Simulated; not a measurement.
ZnSe

```
Zn Se
1.0
     3.96314    0.00000    0.00000
    -1.98157    3.43218    0.00000
     0.00000    0.00000    6.51810
Zn Se
2 2
Direct
  0.33333 0.66667 0.00559
  0.66667 0.33333 0.50559
  0.33333 0.66667 0.37941
  0.66667 0.33333 0.87941
```

Space group P6₃mc; changed on purpose from its base cell (volume × 0.94, shape and atoms relaxed); computed pressure about 4 GPa in this cell.

The calculation used DFT PBE, scalar-relativistic, plane waves, PAW.

In a PAW calculation such maps are meaningful between the atoms, not at the nuclei.

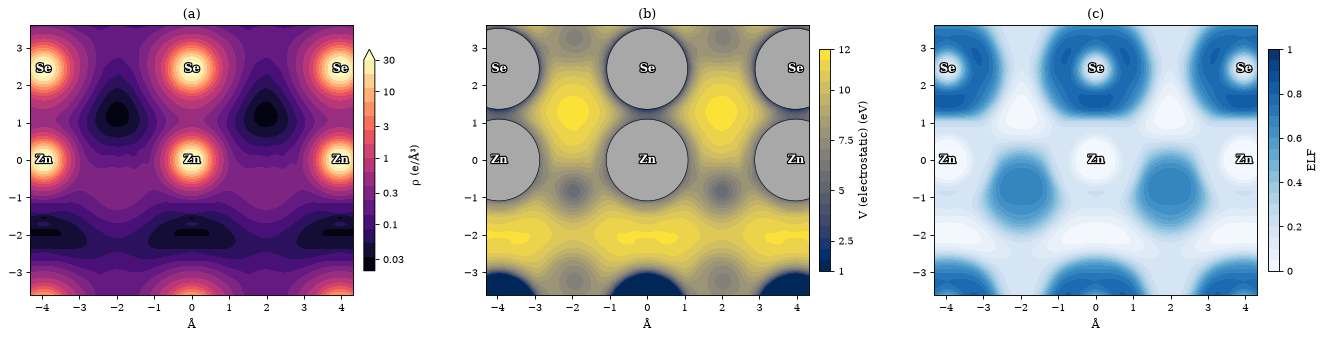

Figure 1. (a) valence pseudo-density; (b) electrostatic potential (local pseudopotential plus Hartree) felt by an electron; (c) electron localisation function on the (100) plane of the conventional cell. Grey discs cover the atomic cores in the potential map.

Q: Interpret the plot.

A: The section cuts through Zn and Se sites. Zn–Se (2.44 Å): ρ is about 0.49 e/Å³ halfway, with its minimum of 0.43 e/Å³ about 1.1 Å from Zn; the ELF is about 0.60 at the midpoint. Between the atoms the lowest density in this plane is 0.01 e/Å³. Outside the cores the potential energy rises away from the atoms and is highest about 2.3 Å from the nearest atoms; its zero is arbitrary.

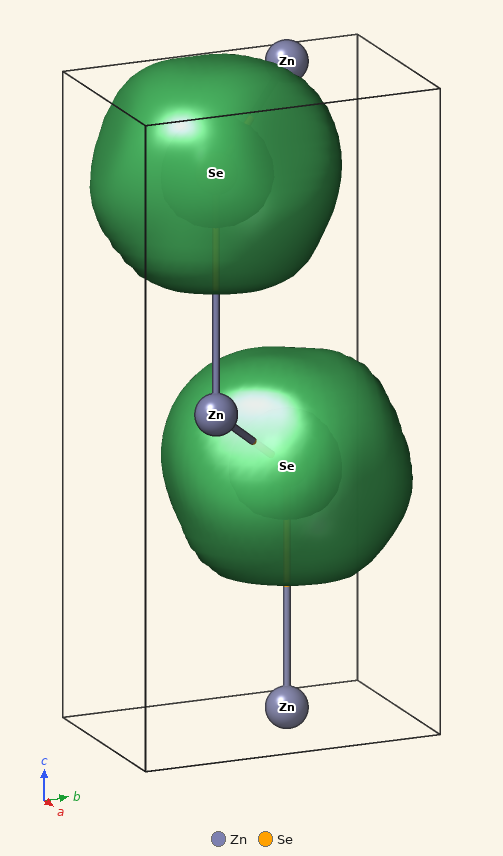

Figure 2. Isosurface of the ELF at 0.65 (green), seen slightly off an axis. Core shells and regions of very low density are left out. Sticks mark near contacts.

Q: Identify the bonds, lone pairs and shells in this picture.

A: The surface consists of two regions wrapped around Se (the valence shell of each), counted in one cell of 4 atoms. Regions shared between cells count once.


Zn–Se (2.43 Å): the ELF is about 0.60 at the midpoint.

Q: Metal or insulator at this level of theory?

A: It is gapped, with a Kohn–Sham gap of 1.4 eV on the k-point mesh, an upper bound to the gap of this method.

Cost: the PBE fixed-volume relaxation behind this (4 atoms in its input) took 30 s on one thread of Intel Xeon Platinum 8259CL (Skylake/Cascade Lake). The command was `dft run input.yaml --threads 1 --pin off --max-ram 2560MiB --backend cpu --events-out ev --progress --plain --runs-dir out`. The host was shared, and the program was a development build.
